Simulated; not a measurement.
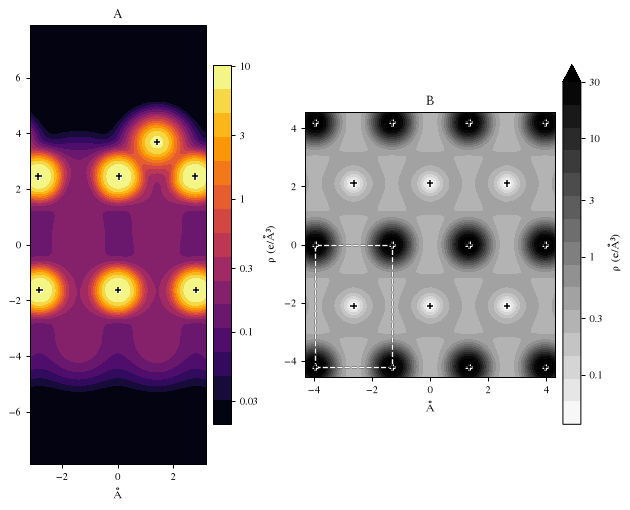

The valence electron density of 2 systems, each on a plane through atoms (crosses mark nuclei in the plane).

Method: DFT r2SCAN, scalar-relativistic, plane waves, PAW.

System 1: Ti8Al8O (slab), the (100) plane of the calculation cell, a cut from vacuum to vacuum. Relaxed with some atoms or directions held in place (force components of up to 0.5 eV/Å remain); computed without spin polarisation.

```
CELL_PARAMETERS angstrom
5.62112 0.00000 0.00000
0.00000 5.62112 0.00000
0.00000 0.00000 25.09750
ATOMIC_POSITIONS crystal
Al 0.25000 0.25000 0.33868
Al 0.25000 0.75000 0.33868
Al 0.75000 0.25000 0.33868
Al 0.75000 0.75000 0.33868
Ti 0.00000 0.00000 0.41966
Ti 0.00000 0.50000 0.41966
Ti 0.50000 0.00000 0.41966
Ti 0.50000 0.50000 0.41966
Al 0.25063 0.25000 0.50195
Al 0.24836 0.75000 0.49984
Al 0.74937 0.25000 0.50195
Al 0.75164 0.75000 0.49984
Ti 0.00000 0.00661 0.58244
Ti 0.00000 0.49339 0.58244
Ti 0.50000 0.98382 0.57678
Ti 0.50000 0.51618 0.57678
O 0.00000 0.25000 0.63125
```

System 2: SiNi, the (011) plane of the conventional cell. Space group P4/mmm; started from the CuAu (L1_0) prototype, which need not be the ambient phase; computed pressure about −7 GPa in this cell; computed without spin polarisation.

Q: Match each panel to its system.

A: Panel A is system 1, Ti8Al8O: the plane holds Ti and O. Ti–O (1.84 Å): the density is about 0.98 e/Å³ at the midpoint. Panel B is system 2, SiNi: the plane holds Ni and Si. Si–Ni (2.48 Å): the density is about 0.36 e/Å³ at the midpoint.

Wall-clock times: r2SCAN single point (2 atoms), 9.6 s on one thread of Intel Xeon Platinum 8581C (Emerald Rapids); r2SCAN relaxation (17 atoms), 7.5 min on 2 threads of AMD EPYC 7B13 (Zen 3). Launch command of the longer: `dft run input.yaml --threads 2 --pin off --max-ram 5120MiB --backend cpu --events-out ev --progress --plain --runs-dir out`. Each time covers all that its run computed. The hosts were shared with other jobs. The program was a development build.
